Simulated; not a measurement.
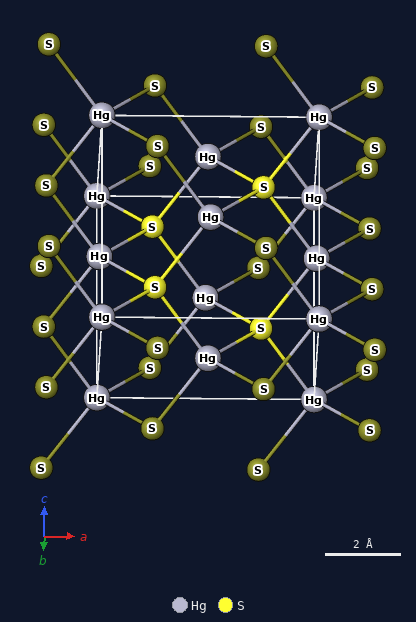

**Figure 1.** The structure (ball-and-stick view of the cell 4 times as large as that of the calculation, set on its symmetry axes, seen at an oblique angle; neighbours outside the cell are drawn fainter). An atom can appear more than once, as a periodic image. Near neighbours in the periodic cell (some may lie outside the picture): Hg has 4 S at 2.54 Å; S has 4 Hg at 2.54 Å.

# Single-point calculation of HgS

The run: single-point calculation of HgS (F-43m, 2 atoms in the cell). Method and program: DFT, PBE, plane waves, PAW, Ueff = 4 eV on Hg f.

The structure derives from an entry of the Crystallography Open Database.

**Input file**
```yaml
crystal:
  lattice:
    - [0.0, 2.9289995691, 2.9289995691]
    - [2.9289995691, 0.0, 2.9289995691]
    - [2.9289995691, 2.9289995691, 0.0]
  atoms:
    - { symbol: Hg, position: [0.0, 0.0, 0.0] }
    - { symbol: S, position: [0.75, 0.75, 0.75] }
basis:
  ecutwfc: 420
  ecutrho_ratio: 4
kpoints:
  mp_grid: { grid: [8, 8, 8] }
hamiltonian:
  xc: pbe
  hubbard: { sites: [{ species: Hg, l: f, u_eff: 4.0 }] }
scf:
  occupations: { method: gaussian, width: 0.05 }
  max_iter: 75
output:
  forces: true
  stress: true
```

Run as:
```bash
dft run input.yaml --threads 4 --pin off --max-ram 8192MiB --backend cpu --events-out ev --progress --plain --runs-dir out
```

**The program's output**
```
Error: inconsistent input (hamiltonian.hubbard.sites[].l, hamiltonian.hubbard.sites[].shell): hamiltonian.hubbard: the Hg pseudopotential carries no l=3 pseudo-atomic shell — pick an l its table provides
```

**Outcome**

- outcome: refused by the program
- space group (tolerance 0.01 Å): F-43m (216)
- hardware: 4 threads of Arm Neoverse V1, 24 GiB of memory available, shared host

**Diagnosis**

The input was spoiled on purpose: a U on a shell that isn't there (`hamiltonian.hubbard`). The program refused the input: “inconsistent input (hamiltonian.hubbard.sites[].l, hamiltonian.hubbard.sites[].shell): hamiltonian.hubbard: the Hg pseudopotential carries no l=3 pseudo-atomic shell — pick an l its table provides”

Run time: the run behind this (2 atoms in its input) lasted 0.1 s of wall time on 4 threads of Arm Neoverse V1. The machine was shared, so the time is rough. The program was a development build.
